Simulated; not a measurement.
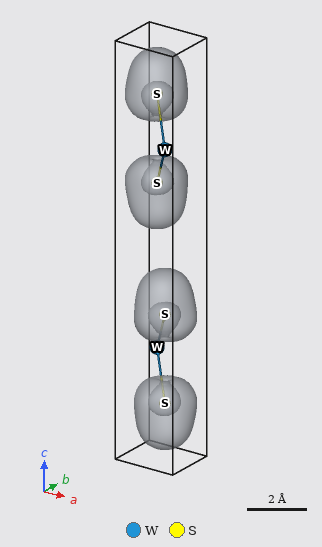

*WS$_{2}$. Isosurface of the ELF at 0.7 (grey), seen slightly off an axis. Only the valence region is drawn (cores and ρ < 0.01 e/Å³ removed). Sticks mark near contacts.*

Space group P6₃/mmc.

These are results of an electronic-structure code, DFT PBE, scalar-relativistic, plane waves, PAW, not measurements.

Core electrons are frozen (PAW), and the valence fields are smoothed inside the atomic spheres.

### What do the ELF domains correspond to?

The ELF exceeds this value in four regions wrapped around S (the valence shell of each), counted in one cell of 6 atoms. Regions shared between cells count once.

Values along some short contacts:
W–S (2.42 Å): the ELF peaks at about 0.85 in the valence shell of S, 0.8 Å from its nucleus, and is about 0.50 at the midpoint.

Timing: a run of the PBE single point behind this (6 atoms in its input) took 22 s of wall time on one thread of Intel Xeon at 2.5 GHz (Skylake/Cascade Lake), with a peak memory of 0.46 GiB. The host was shared, and the program was a development build.
